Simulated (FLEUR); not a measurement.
**Energy of NaI along an even scaling of the cell**

System: NaI (Fm-3m, 2 atoms in the cell).
Method: Kohn-Sham DFT of a periodic cell, SCAN, all-electron, no spin polarisation (FLEUR MaX-R8.1 (later development tree)).

The 5 runs differ only in the geometry, by an even scaling of the cell at fixed fractional positions. The structure derives from an entry of the Crystallography Open Database.

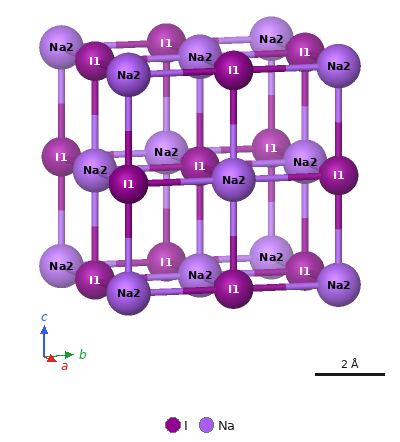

Figure 1. The structure of run 3 (ball-and-stick view of the cell 4 times as large as that of the calculation, set on its symmetry axes, seen slightly off an axis; atoms are numbered from 1 in the order of the input).

## Input of run 3
```
<?xml version="1.0" encoding="UTF-8" standalone="no"?>
<fleurInput fleurInputVersion="0.39">
   <comment>
      NaI                                                                                                 
   </comment>
   <calculationSetup>
      <cutoffs Kmax="4.1" Gmax="12.7" GmaxXC="12.7" numbands="0"/>
      <scfLoop itmax="60" minDistance="0.00001" maxIterBroyd="15" imix="Anderson" alpha="0.05" precondParam="0.0" spinf="2.0" sdNocoIR="T"/>
      <coreElectrons ctail="F" frcor="F" kcrel="0" coretail_lmax="0"/>
      <xcFunctional name="LibXC" relativisticCorrections="F">
         <LibXCName exchange="mgga_x_scan" correlation="mgga_c_scan"/>
         <AuxGGA exchange="117" correlation="130"/>
      </xcFunctional>
      <magnetism jspins="1"/>
      <soc l_soc="F" theta="0.0" phi="0.0" spav="F"/>
      <expertModes spex="0" secvar="F"/>
      <geometryOptimization l_f="F" forcealpha="1.0" forcemix="BFGS" epsdisp="0.00001" epsforce="0.00001"/>
      <ldaU l_linMix="F" mixParam="0.05" spinf="1.0"/>
   </calculationSetup>
   <cell>
      <bzIntegration valenceElectrons="32.0" mode="hist" fermiSmearingEnergy="0.00183747">
         <kPointListSelection listName="default-1"/>
         <!-- k-points included here -->
         <xi:include xmlns:xi="http://www.w3.org/2001/XInclude" href="kpts.xml"> </xi:include>
      </bzIntegration>
      <!-- symmetry operations included here -->
      <xi:include xmlns:xi="http://www.w3.org/2001/XInclude" href="sym.xml"> </xi:include>
      <bulkLattice scale="1.0">
         <bravaisMatrix>
            <row-1>    0.0000000000000000     6.1159096296554400     6.1159096296554400</row-1>
            <row-2>    6.1159096296554400     0.0000000000000000     6.1159096296554400</row-2>
            <row-3>    6.1159096296554400     6.1159096296554400     0.0000000000000000</row-3>
         </bravaisMatrix>
      </bulkLattice>
   </cell>
   <atomSpecies>
      <species name="Iodine (I)" element="I" atomicNumber="53">
         <mtSphere radius="2.66" gridPoints="879" logIncrement="0.015"/>
         <atomicCutoffs lmax="11" lnonsphr="8"/>
         <electronConfig flipSpins="F">
            <coreConfig>(1s1/2) (2s1/2) (2p1/2) (2p3/2) (3s1/2) (3p1/2) (3p3/2) (4s1/2) (3d3/2) (3d5/2)</coreConfig>
            <valenceConfig>(4p1/2) (4p3/2) (5s1/2) (4d3/2) (4d5/2) (5p1/2) (5p3/2)</valenceConfig>
            <stateOccupation state="(5p1/2)" spinUp="0.833333" spinDown="0.833333"/>
            <stateOccupation state="(5p3/2)" spinUp="1.666667" spinDown="1.666667"/>
         </electronConfig>
         <energyParameters s="5" p="5" d="5" f="4"/>
         <lo type="SCLO" l="1" n="4" eDeriv="0"/>
         <lo type="SCLO" l="1" n="4" eDeriv="1"/>
         <lo type="SCLO" l="2" n="4" eDeriv="0"/>
         <lo type="SCLO" l="2" n="4" eDeriv="1"/>
         <lo type="SCLO" l="0" n="5" eDeriv="2"/>
         <lo type="SCLO" l="3" n="4" eDeriv="2"/>
      </species>
      <species name="Sodium (Na)" element="Na" atomicNumber="11">
         <mtSphere radius="2.66" gridPoints="879" logIncrement="0.013"/>
         <atomicCutoffs lmax="11" lnonsphr="8"/>
         <electronConfig flipSpins="F">
            <coreConfig>(1s1/2)</coreConfig>
            <valenceConfig>(2s1/2) (2p1/2) (2p3/2) (3s1/2)</valenceConfig>
            <stateOccupation state="(3s1/2)" spinUp="0.500000" spinDown="0.500000"/>
         </electronConfig>
         <energyParameters s="3" p="2" d="3" f="4"/>
         <lo type="SCLO" l="0" n="2" eDeriv="0"/>
         <lo type="HELO" l="1" n="3" eDeriv="0"/>
         <lo type="HELO" l="1" n="3" eDeriv="1"/>
         <lo type="SCLO" l="2" n="3" eDeriv="2"/>
         <lo type="SCLO" l="3" n="4" eDeriv="2"/>
      </species>
   </atomSpecies>
   <atomGroups>
      <atomGroup species="Iodine (I)">
         <relPos label="                   1">1.000/2.000 1.000/2.000 1.000/2.000</relPos>
         <force calculate="T" relaxXYZ="TTT"/>
      </atomGroup>
      <atomGroup species="Sodium (Na)">
         <relPos label="                   2">.0000000000 .0000000000 .0000000000</relPos>
         <force calculate="T" relaxXYZ="TTT"/>
      </atomGroup>
   </atomGroups>
   <output dos="F" band="F" slice="F">
      <checks vchk="F" cdinf="F"/>
      <bandDOS minEnergy="-.5*Htr" maxEnergy="0.5*Htr" sigma="0.015" storeEVData="T"/>
      <vacuumDOS vacdos="F" integ="F" star="F" nstars="0" locx1="0.0" locy1="0.0" locx2="0.0" locy2="0.0" nstm="0" tworkf="0.0"/>
      <unfoldingBand unfoldBand="F" supercellX="1" supercellY="1" supercellZ="1"/>
      <plotting iplot="0" polar="F">
         <plot TwoD="T" vec1="  1.0  0.0  0.0" vec2="  0.0  1.0  0.0" vec3="  0.0  0.0  1.0" zero="  0.0  0.0  0.0" file="plot"/>
      </plotting>
      <chargeDensitySlicing numkpt="0" minEigenval="0.0" maxEigenval="0.0" nnne="0" pallst="F"/>
      <specialOutput eonly="F"/>
      <moessbauerParams electricFieldGradient="T" isomerShift="T" coreHyperfine="T" valenceHyperfine="T"/>
      <magneticCircularDichroism mcd="F" energyLo="-10.0" energyUp="0.0"/>
   </output>
  <!-- We include the file relax.xml here to enable relaxations (see documentation) -->
  <xi:include xmlns:xi="http://www.w3.org/2001/XInclude" href="relax.xml"> <xi:fallback/> </xi:include>
</fleurInput>
```

Lattice vectors (Å) and fractional positions of run 3:
```
   0.000000    3.236400    3.236400
   3.236400    0.000000    3.236400
   3.236400    3.236400    0.000000
I   0.500000  0.500000  0.500000
Na  0.000000  0.000000  0.000000
```

Run 2 has the same physical settings and fractional positions; its lattice vectors (Å) are:
```
   0.000000    3.192660    3.192660
   3.192660    0.000000    3.192660
   3.192660    3.192660    0.000000
```

## Results, with one run withheld

| run | volume per atom (Å³) | free energy per atom, from the lowest run given (meV) | gap on the mesh (eV) |
| --- | --- | --- | --- |
| 1 | 31.865 | 4.41 | 4.67 |
| 2 | 32.543 | ? | ? |
| 3 | 33.899 | 0.00 | 4.42 |
| 4 | 35.255 | 4.92 | 4.26 |
| 5 | 35.933 | 9.15 | 4.19 |

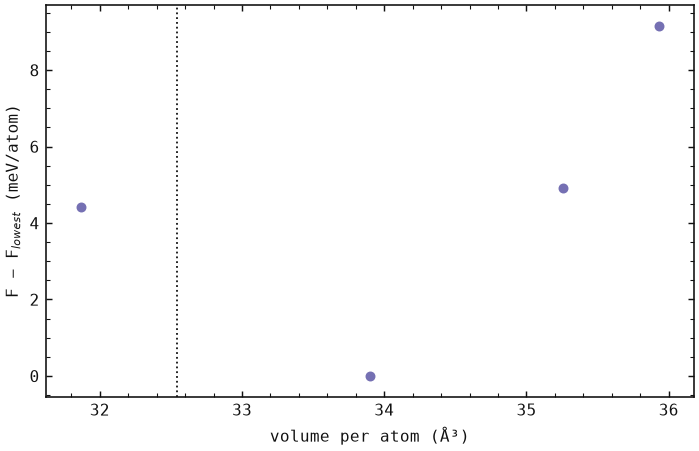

Figure 2. Free energy per atom of the runs given; the dotted line marks run 2.

What should run 2 give?

A quadratic polynomial in V^(−2/3) (the Birch–Murnaghan form), fitted to the 4 runs given, misses them by at most 0.05 meV per atom. With x = V^(−2/3) − 0.09495 Å⁻², it reads F = 0.57557 − 1295.2 x + 4.7069e+05 x² (meV per atom). At run 2 it gives 1.18 meV per atom, and the run itself gives 1.23. The fit has its minimum at 33.449 Å³ per atom, where V d²F/dV² gives 18.6 GPa: the bulk modulus at this level, since symmetry fixes the shape and the positions. The gap on the mesh goes, without turning, from 4.67 eV in run 1 to 4.19 eV in run 5; run 2 has 4.59 eV. These are gaps of this functional on this mesh, which can miss the band edges; they aren't the measured gap.

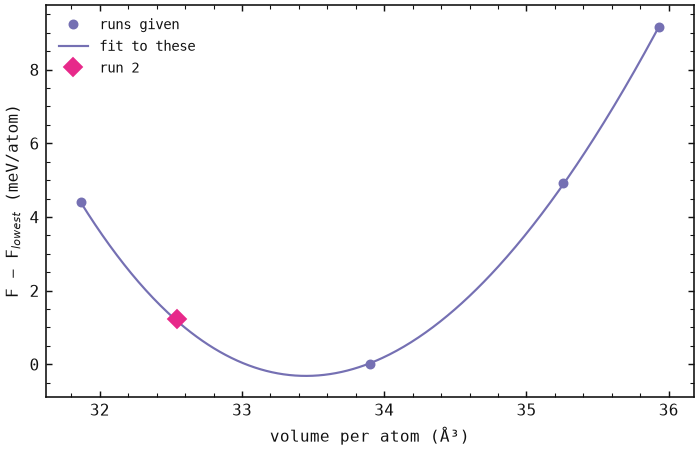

Figure 3. The fit and the withheld run.

## End of the output (run 2)
```
[...]
The functional 'Perdew, Burke & Ernzerhof' is a correlation functional, it belongs to the 'GGA' family and is defined in the reference(s):
[1] J. P. Perdew, K. Burke, and M. Ernzerhof.,  Phys. Rev. Lett. 77, 3865 (1996)
[2] J. P. Perdew, K. Burke, and M. Ernzerhof.,  Phys. Rev. Lett. 78, 1396 (1997)
 Using same functional for VXC and EXC

 Iteration:    18   Distance:       0.00005793 me/bohr^3
The functional 'Hammer, Hansen, and Norskov' is an exchange functional, it belongs to the 'GGA' family and is defined in the reference(s):
[1] B. Hammer, L. B. Hansen, and J. K. Nørskov.,  Phys. Rev. B 59, 7413 (1999)
The functional 'Perdew, Burke & Ernzerhof' is a correlation functional, it belongs to the 'GGA' family and is defined in the reference(s):
[1] J. P. Perdew, K. Burke, and M. Ernzerhof.,  Phys. Rev. Lett. 77, 3865 (1996)
[2] J. P. Perdew, K. Burke, and M. Ernzerhof.,  Phys. Rev. Lett. 78, 1396 (1997)
 Using same functional for VXC and EXC

 Iteration:    19   Distance:       0.00001410 me/bohr^3
The functional 'Hammer, Hansen, and Norskov' is an exchange functional, it belongs to the 'GGA' family and is defined in the reference(s):
[1] B. Hammer, L. B. Hansen, and J. K. Nørskov.,  Phys. Rev. B 59, 7413 (1999)
The functional 'Perdew, Burke & Ernzerhof' is a correlation functional, it belongs to the 'GGA' family and is defined in the reference(s):
[1] J. P. Perdew, K. Burke, and M. Ernzerhof.,  Phys. Rev. Lett. 77, 3865 (1996)
[2] J. P. Perdew, K. Burke, and M. Ernzerhof.,  Phys. Rev. Lett. 78, 1396 (1997)
 Using same functional for VXC and EXC

 Iteration:    20   Distance:       0.00001118 me/bohr^3
The functional 'Hammer, Hansen, and Norskov' is an exchange functional, it belongs to the 'GGA' family and is defined in the reference(s):
[1] B. Hammer, L. B. Hansen, and J. K. Nørskov.,  Phys. Rev. B 59, 7413 (1999)
The functional 'Perdew, Burke & Ernzerhof' is a correlation functional, it belongs to the 'GGA' family and is defined in the reference(s):
[1] J. P. Perdew, K. Burke, and M. Ernzerhof.,  Phys. Rev. Lett. 77, 3865 (1996)
[2] J. P. Perdew, K. Burke, and M. Ernzerhof.,  Phys. Rev. Lett. 78, 1396 (1997)
 Using same functional for VXC and EXC

 Iteration:    21   Distance:       0.00000200 me/bohr^3

 ********************************************************************
 Run finished successfully
 Stop message:
   all done
 ********************************************************************
```

Wall time of the runs with 2 atoms in the input: SCAN equation of state (4 runs), 48 to 66 s each; SCAN band structure, 67 s. They ran on one thread of Arm Neoverse V2. Launch command of the longest: `inpgen -f crystal.txt -profile fastHighL; fleur_MPI; fleur_MPI (bands)`. Each time covers all that its run computed. The hosts were shared with other jobs, which can slow a run.
